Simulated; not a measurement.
## Electronic structure of ZrC in real space

Input file:

```
crystal:
  lattice:
    - [3.1830776023, 0.0, 0.0]
    - [-1.5915388012, 2.7566260658, 0.0]
    - [1.5915388012, 0.9188753553, 2.7546562128]
  atoms:
    - { symbol: Zr, position: [0.0, 0.0, 0.0] }
    - { symbol: C, position: [0.0, 0.5, 0.5] }
basis:
  ecutwfc: 420
kpoints:
  mp_grid: { grid: [12, 12, 12] }
hamiltonian:
  xc: pbesol
scf:
  occupations: { method: gaussian, width: 0.1 }
output:
  forces: true
  stress: true
  eigenvalues: true
  write_density: true
  write_potential: true
  elf: true
  volumetric_format: npy
```

Command:

```sh
dft run input.yaml --threads 2 --pin off --max-ram 5120MiB --backend cpu --events-out ev --progress --plain --runs-dir out
```

Below, planes, directions and counts refer to the conventional cell (a = 3.18 Å, b = 3.18 Å, c = 8.26 Å, α = 90.00°, β = 90.00°, γ = 120.00°).

Space group R-3m; changed on purpose from its base cell (band edges of the strained film's bulk); computed pressure about 13 GPa in this cell.

Level of theory: DFT PBEsol, scalar-relativistic, plane waves, PAW.

Core electrons are frozen (PAW), and the valence fields are smoothed inside the atomic spheres.

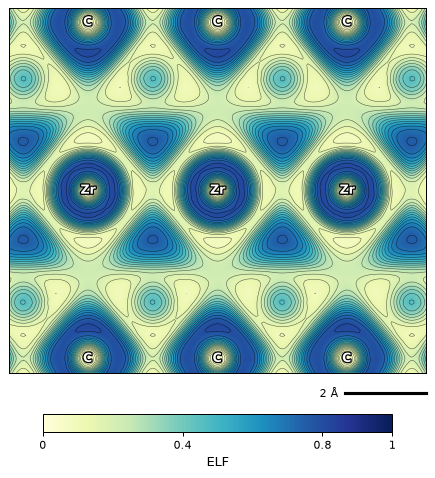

Figure 1. ELF on the (100) plane of the conventional cell.

> Describe what can be read from this map.

- The section cuts through Zr and C sites.
- Atoms just off the plane (Zr, 0.9 Å away and C, 0.9 Å away) can leave unmarked features too.
- Zr–Zr (3.18 Å): the ELF is about 0.15 at the midpoint: no shared electron pair shows on this line.
- The features right at Zr lie inside the PAW spheres, where the map follows smoothed inner orbitals and isn't to be read closely.

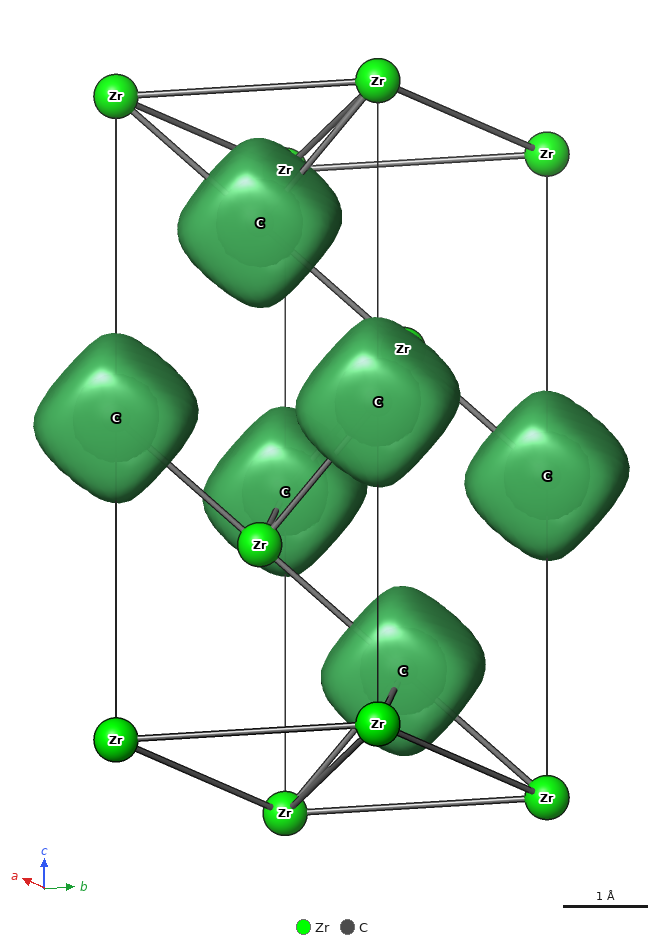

Figure 2. Isosurface of the ELF at 0.7 (green), seen at an oblique angle. Core shells and regions of very low density are left out. Sticks mark near contacts.

> Identify the bonds, lone pairs and shells in this picture.

The ELF exceeds this value in three regions wrapped around C (the valence shell of each), counted in one cell of 6 atoms. Regions shared between cells count once. Profiles from the grid: Zr–C (2.30 Å): the ELF peaks at about 0.80 in the valence shell of C, 0.7 Å from its nucleus, and drops to about 0.25 between the two atoms (no shared electron pair shows on this line).

> Does the calculation give a band gap?

It has no gap at the Fermi level in this calculation.

The PBEsol single point behind this (2 atoms in its input) took 1 s on 2 threads of AMD EPYC 9R45 (Zen 5), with a peak memory of 0.42 GiB. The host was shared with other jobs. The program was a development build.
